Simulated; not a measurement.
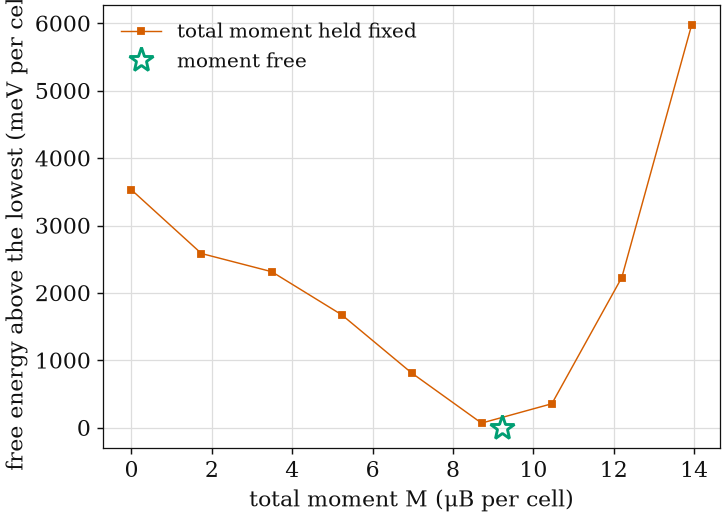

Fixed-spin-moment scan.
The run: Fe3Pt (Pm-3m, 4 atoms in the cell), by DFT, r2SCAN, PAW, plane waves, scalar-relativistic; cutoff 500 eV, 7×7×7 k-mesh, Fermi–Dirac smearing of 0.05 eV, collinear spins.

Question: Which total moment is preferred in this cell?

Answer: Among the held moments the energy is lowest at M = 8.7 μB. The best free run ends at M = 9.2 μB, at or below every held value. Antiparallel orders weren't tried, and these are the states found from these starts; lower ones may exist.

Question: How far does the point at M = 0 lie above the minimum?

Answer: About 3500 meV per cell. That run is non-magnetic, so this is the energy of forming the moments, not the difference to an antiparallel order, which the scan doesn't reach.

Timing: 11 timed runs behind this (inputs of 4 atoms) took 3.5 to 47 s of wall time each (median 15 s), on 2 threads (processor not recorded). The program was a development build.
